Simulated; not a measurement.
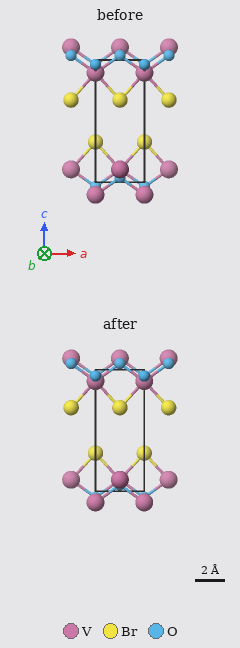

The structure of solid VBrO (set up in Pmmn) before (top) and after (bottom) a relaxation, at one scale.

A ball-and-stick model of the cell of the calculation, seen along the b axis.

These are results of an electronic-structure code, DFT PBEsol, scalar-relativistic, plane waves, PAW, not measurements.

Input file:
```yaml
crystal:
  lattice:
    - [3.38, 0.0, 0.0]
    - [0.0, 3.775, 0.0]
    - [0.0, 0.0, 8.425]
  atoms:
    - { symbol: V, position: [0.5, 0.5, 0.104], spin: 1.66 }
    - { symbol: V, position: [0.0, 0.0, 0.896], spin: 1.66 }
    - { symbol: Br, position: [0.0, 0.5, 0.328] }
    - { symbol: Br, position: [0.5, 0.0, 0.672] }
    - { symbol: O, position: [0.0, 0.5, 0.963] }
    - { symbol: O, position: [0.5, 0.0, 0.037] }
basis:
  ecutwfc: 420
kpoints:
  mp_grid: { grid: [10, 10, 4] }
hamiltonian:
  xc: pbesol
scf:
  occupations: { method: gaussian, width: 0.1 }
output:
  forces: true
  stress: true
  eigenvalues: true
  populations: true
  write_density: true
  write_potential: true
  elf: true
  volumetric_format: npy
magnetization:
  spin_polarized: true
relax:
  adjacent_minimum: "off"
  f_tol: 0.005
  max_steps: 80
  cell: { stress_tol: 0.05 }
```

Command:
```bash
dft run input.yaml --threads 1 --pin off --max-ram 2560MiB --backend cpu --events-out ev --progress --plain --runs-dir out
```

Question: Describe what moved and what it gained.

Answer: The largest moves relative to the cell, 0.13 Å, are those of Br3 and Br4. Br3 goes along −c. Largest moves by element: Br 0.13 Å, O 0.12 Å, V 0.09 Å. The volume changes by +0.5 %, with a 3.380 → 3.364 Å (−0.5 %), b 3.775 → 3.835 Å (+1.6 %), c 8.425 → 8.374 Å (−0.6 %). Among the contacts that change: V1–V2 3.081 → 2.994 Å, V1–Br3 2.533 → 2.489 Å, V1–O6 1.970 → 1.950 Å, V1–O5 2.066 → 2.074 Å. Among the angles between lasting bonds that change: V2–O5–V2 146.7° → 159.1°, O6–V1–O6 146.7° → 159.1°, Br3–V1–O6 102.3° → 97.7°. The space group stays Pmmn (No. 59). The energy falls by 66.6 meV per cell of the calculation in 9 accepted moves (12 points after the start). Largest force component: 0.44 eV/Å at the start, 0.0032 eV/Å at the end. Pressure: −2.38 GPa at the start and 0.01 GPa at the end. The line search rejected the trial step at point 5 of the run, counted from 0. At 2 points the geometry stayed and the basis and grid were re-selected for the new cell (energy shift of 1.2 meV per cell of the calculation at most each time). Cost: 16 min on 1 thread of Arm Neoverse V1 (shared host), peak memory 0.79 GiB.

Limits of the set-up: without a dispersion correction the spacing of layers or molecules that only dispersion holds together is unreliable.
